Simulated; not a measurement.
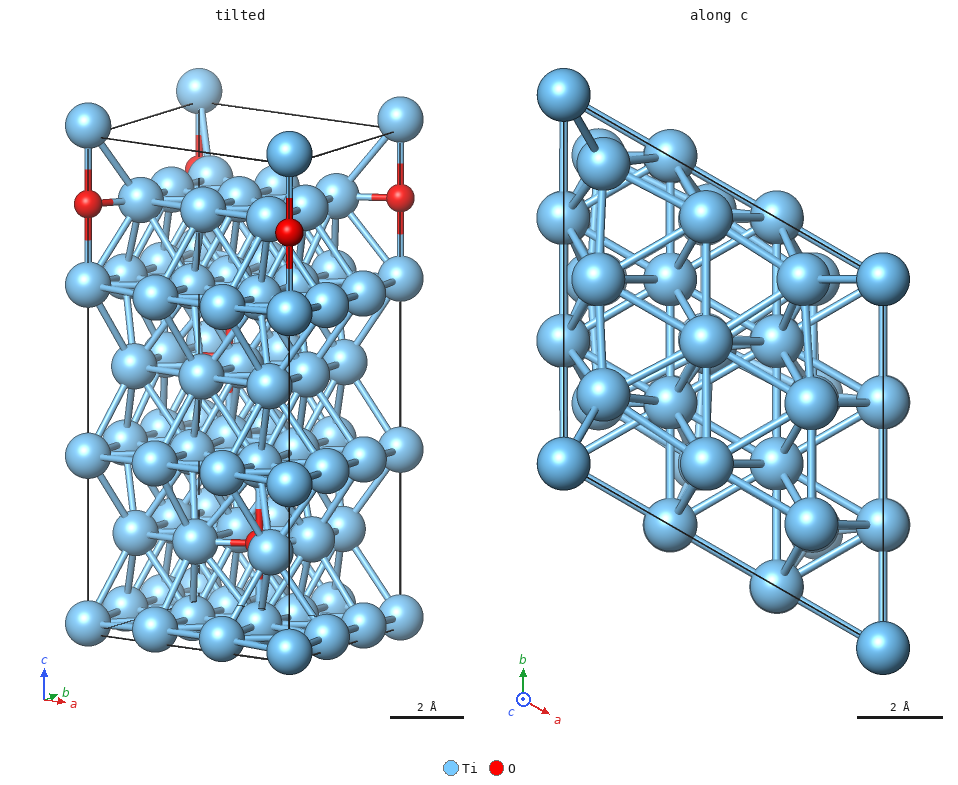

Ball-and-stick representation of a periodic structure, projected slightly off an axis and along the c axis. The box is the drawn cell (a repeat of the simulation cell); atoms on or close to its faces, edges and corners are drawn wherever they repeat. Cell: a = 8.701 Å, b = 8.701 Å, c = 13.773 Å, α = 90.00°, β = 90.00°, γ = 120.00°.

Description:

- The structure is one of Ti$_{18}$O.
- Within 0.01 Å the space group is R3m (No. 160), rhombohedral (trigonal R).
- In the cell are 54 Ti, 3 O, which makes 3 formula units.

Origin of the cell: a structure as deposited in the Crystallography Open Database, repeated into a supercell with a point defect put in. Later steps of the study changed the cell or its atoms. The program was used for an electronic-structure calculation on it.

Time and hardware: a run of the PBEsol path search behind this (19 atoms in its input) took 20 min (wall time) on 4 threads of Intel Xeon 6975P-C (Granite Rapids), with a peak memory of 5.3 GiB. The host was shared, and the program was a development build.
